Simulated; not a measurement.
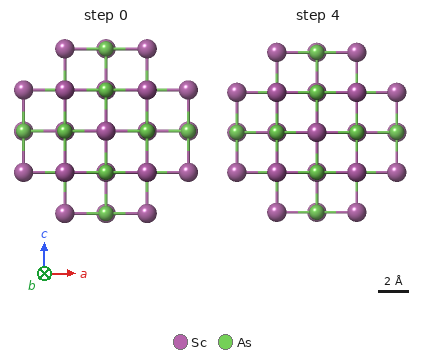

The structure of crystalline ScAs (a generated structure, set up in Fm-3m) before (left) and after (right) a relaxation, at one scale.

The picture is a ball-and-stick view of the conventional cell (4 times the calculation's cell), seen along the b axis. Lengths and directions refer to the drawn axes.

Case: Bi → As on all its sites, cell and atoms relaxed.

Computed with an electronic-structure code, DFT PBE, scalar-relativistic, plane waves, PAW. Set-up: plane-wave cutoff 420 eV; k-point mesh 14 × 14 × 14; occupations gaussian; smearing width 0.1 eV; no spin polarisation; cell and atoms relaxed; force threshold 0.01 eV/Å; at most 60 steps.

Describe what moved and what it gained.

Answer. Over 3 accepted moves (4 points after the start) the energy falls by 40.7 meV per atom. All forces vanish by symmetry, so only the cell relaxes. The pressure goes from −6.34 to −0.06 GPa. The SCF was repeated once at an unchanged geometry on a basis and grid sized afresh for the cell, which shifted the energy by 0.3 meV per atom at most. The atoms keep their places relative to the cell (all moves are under 0.005 Å). Cell: a = b = c 5.648 → 5.485 Å (−2.9 %). Volume −8.4 %. Among the contacts that change: As–Sc 2.824 → 2.743 Å. The space group stays Fm-3m (No. 225). The run took roughly 18 core-seconds on a shared host.
